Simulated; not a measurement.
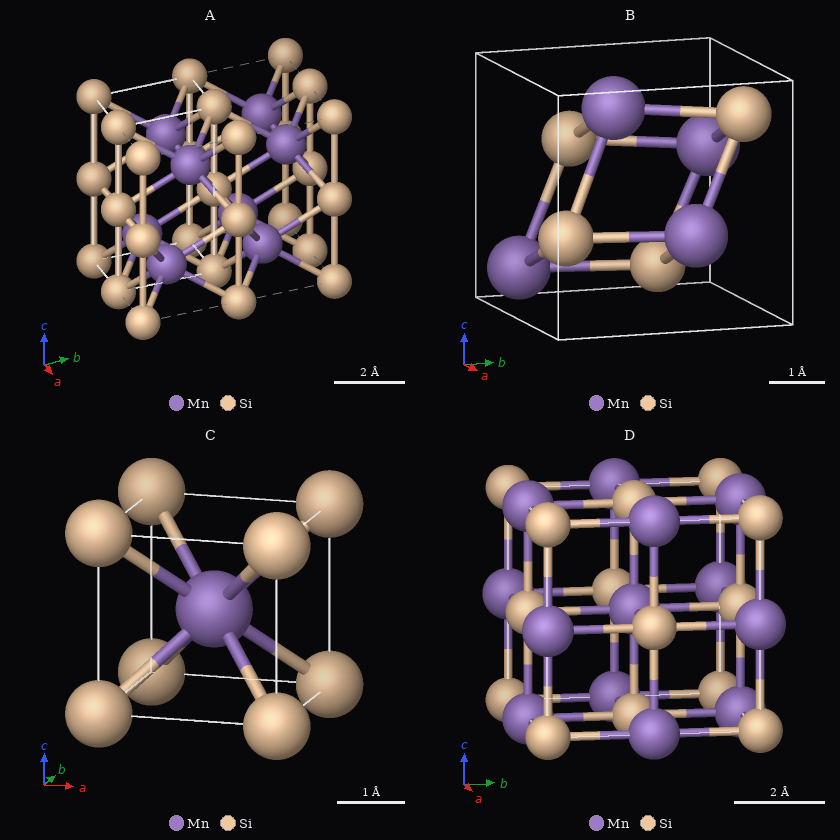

Four structures of MnSi, each relaxed to rest (conventional cells in solid outline, small ones repeated, each panel with its own scale). Method: DFT PBE, scalar-relativistic, plane waves, PAW, with collinear spins.

> Give the type and space group of each panel.

A: anti-NiAs type, P6_3/mmc; B: 8 atoms a cell on a primitive cubic lattice, P2_13; C: caesium chloride (CsCl, B2) type, Pm-3m; D: rock salt (NaCl type), Fm-3m.

> Rank them by energy, lowest first.

B, then C (+137 meV/atom), A (+491 meV/atom) and D (+610 meV/atom), energies at zero smearing.

> Collect the results in a table.

| panel | structure | E − E(lowest) (meV/atom) | volume (Å³/atom) | gap (eV) |
| --- | --- | --- | --- | --- |
| B | P2_13 | 0 | 11.5 | metal |
| C | Pm-3m | 137 | 10.9 | metal |
| A | P6_3/mmc | 491 | 14.3 | metal |
| D | Fm-3m | 610 | 14.2 | metal |

Some of these may be structure types tried for this composition rather than known phases, and the most stable form need not be among them. Gaps are taken on the k-mesh, the band path or extra points of each run.

Run times: 4 timed runs behind this (inputs of 2 to 8 atoms) took 20 s to 4.3 min of wall time each, on one thread of Arm Neoverse V1 or Intel Xeon 6975P-C (Granite Rapids). The hosts were shared, so the times are rough. The program was a development build.
